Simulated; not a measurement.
Cell and atoms:

```
CELL_PARAMETERS angstrom
5.39902 0.00000 -5.40302
0.00000 7.63748 0.00000
5.39902 0.00000 5.40302
ATOMIC_POSITIONS crystal
I 0.49999 0.50000 0.00001
I 0.00001 0.00000 0.99999
I 0.99999 0.50000 0.50001
Cs 0.99997 0.50000 0.00003
Cs 0.49997 0.50000 0.50003
I 0.50001 0.00000 0.49999
Cs 0.00003 0.00000 0.49997
Cs 0.50003 0.00000 0.99997
```

> What crystal do these data define?

It has the composition CsI. Within 0.01 Å the space group is Fm-3m (No. 225), face-centred cubic: rock salt (NaCl type). Atoms per cell: 8 (4 Cs, 4 I). The polyhedra are CsI6 octahedra; they share corners and edges. Each I atom has six Cs in an octahedral arrangement at 3.82 Å around it. Each Cs is bonded to six I in an octahedral arrangement at 3.82 Å. The bonds build a three-dimensional framework.

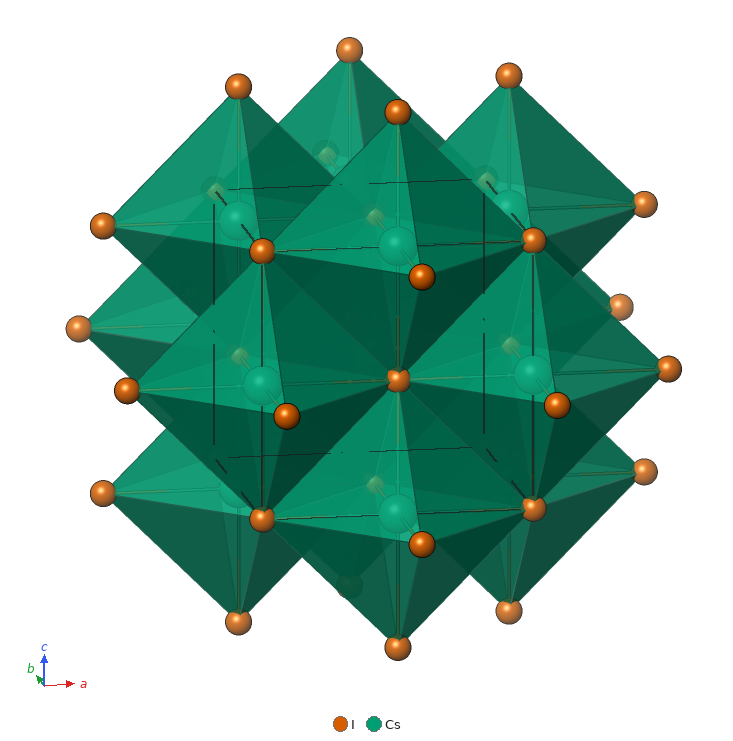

Crystal structure, polyhedral style, seen slightly off an axis. The drawn cell (a repeat of the simulation cell) is drawn as a box. A few atoms beyond the faces are included. Colours: caesium teal, iodine orange.

It goes back to a structure listed in the Materials Project. The structure drawn was relaxed with DFT, PBEsol, plane waves, PAW.

The PBEsol relaxation behind this (4 atoms in its input) needed 31 s (wall time) on 2 threads of AMD EPYC 7R43 (Zen 3), with a peak memory of 0.64 GiB. Launch command: `dft run input.yaml --threads 2 --pin off --max-ram 2211MiB --backend cpu --events-out ev --progress --plain --runs-dir out`. The host was shared with other jobs. The program was a development build.
